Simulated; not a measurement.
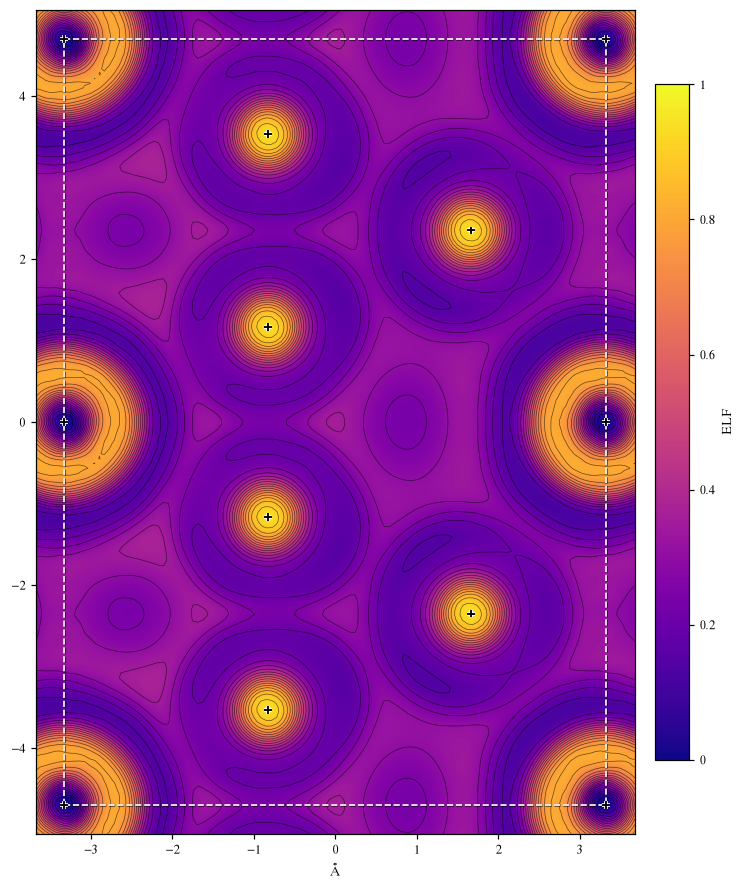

The ELF on a plane through atoms (crosses mark nuclei in the plane).

These are results of an electronic-structure code, DFT PBEsol, scalar-relativistic, plane waves, PAW, not measurements.

Candidates:
A. ZrCu5, a = 6.65 Å, b = 6.65 Å, c = 6.65 Å, α = 90.00°, β = 90.00°, γ = 90.00°. Space group F-43m; changed on purpose from its base cell (volume × 0.94, shape and atoms relaxed); computed pressure about 11 GPa in this cell; computed without spin polarisation.
B. Ga2Cu, a = 2.87 Å, b = 2.87 Å, c = 5.82 Å, α = 90.00°, β = 90.00°, γ = 90.00°. Space group P4/mmm; changed on purpose from its base cell (volume × 1.06, shape and atoms relaxed); computed pressure about −5 GPa in this cell; computed without spin polarisation.
C. Ag, a = 3.21 Å, b = 3.21 Å, c = 4.09 Å, α = 90.00°, β = 90.00°, γ = 90.00°. Space group I4/mmm; changed on purpose from its base cell (strain +0.1125 x Voigt [1, 1, 0, 0, 0, 0], atoms carried along); computed pressure about −14 GPa in this cell; computed without spin polarisation.

Question: Which candidate gave the map?

Answer: Candidate A: ZrCu5 on the (110) plane of the conventional cell, which holds Zr and Cu. Cu–Cu (2.37 Å): the ELF is about 0.25 at the midpoint: no shared electron pair shows on this line. Zr–Cu (2.76 Å): the ELF is about 0.20 at the midpoint; no localised pair shows between them.

Wall-clock times: PBEsol single point, 12 s on one thread of Arm Neoverse V1; PBEsol relaxation (6 atoms), 54 s on one thread of Arm Neoverse V2; PBEsol fixed-volume relaxation (3 atoms), 58 s on one thread of Arm Neoverse V2. This isn't a like-for-like benchmark. The hosts were shared, so the times are rough. The program was a development build.
